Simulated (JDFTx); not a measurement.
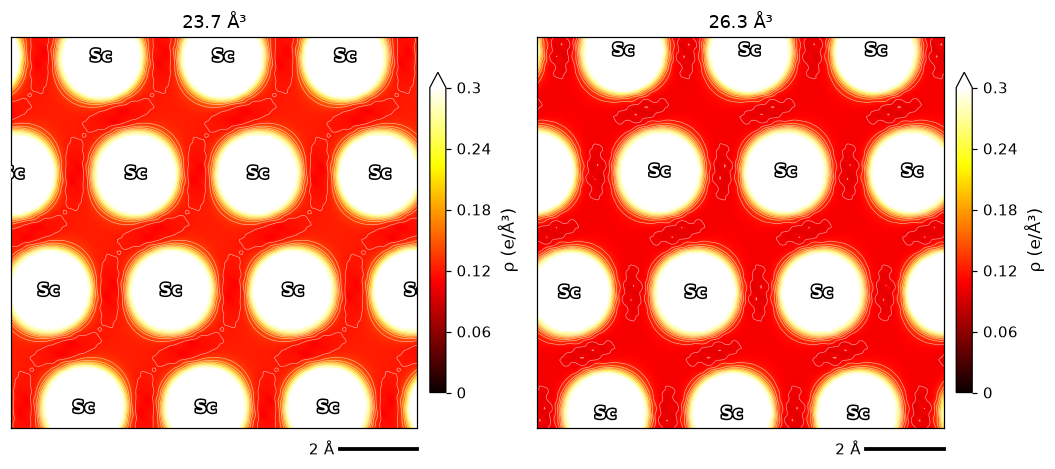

Sc. The valence charge density (pseudo) of cells scaled evenly to different volumes (given per atom above each panel), on the (100) plane of each (indices in the axes of the cell below), at one length scale and on one colour scale.

A structure from a database of computed crystals, not necessarily the ambient phase.

Computed with JDFTx, Kohn-Sham DFT of a periodic cell, PBE, PseudoDojo-SR-PBE-0.5-standard.

In a pseudopotential calculation such maps are meaningful between the atoms, not at the nuclei.

The largest cell:

```cif
data_structure
_symmetry_space_group_name_H-M 'P 1'
_symmetry_Int_Tables_number 1
_cell_length_a 3.2518
_cell_length_b 3.2518
_cell_length_c 3.2518
_cell_angle_alpha 106.641
_cell_angle_beta 106.641
_cell_angle_gamma 115.292
_cell_volume 26.26
loop_
_atom_site_label
_atom_site_type_symbol
_atom_site_fract_x
_atom_site_fract_y
_atom_site_fract_z
_atom_site_occupancy
Sc1 Sc 0.00000 0.00000 0.00000 1
```

| volume (Å³/atom) | Sc–Sc contact in the plane (Å) | ρ at its midpoint (e/Å³) | pressure (GPa) | 
| --- | --- | --- | --- |
| 23.74 | 3.144 | 0.112 | 2.6 | 
| 25.25 | 3.210 | ? | ? | 
| 26.26 | 3.252 | 0.099 | −2.6 | 

Q: Estimate the missing row, and compare with the calculation.

A: Over the known rows ln ρ falls by 1.14 per Å of Sc–Sc distance (the line through the two), which gives 0.104 e/Å³ at 3.210 Å; the calculation gives 0.103 e/Å³. For the pressure, a straight line in volume between the neighbouring rows gives −0.5 GPa; the calculation gives −0.8.

Run times: 3 timed runs behind this (PBE equation of state) took 87 to 88 s of wall time each, on one thread of Arm Neoverse V1. Launch command: `jdftx -c 1 -i Sc.in -o Sc.out`. The hosts were shared, so the times are rough.
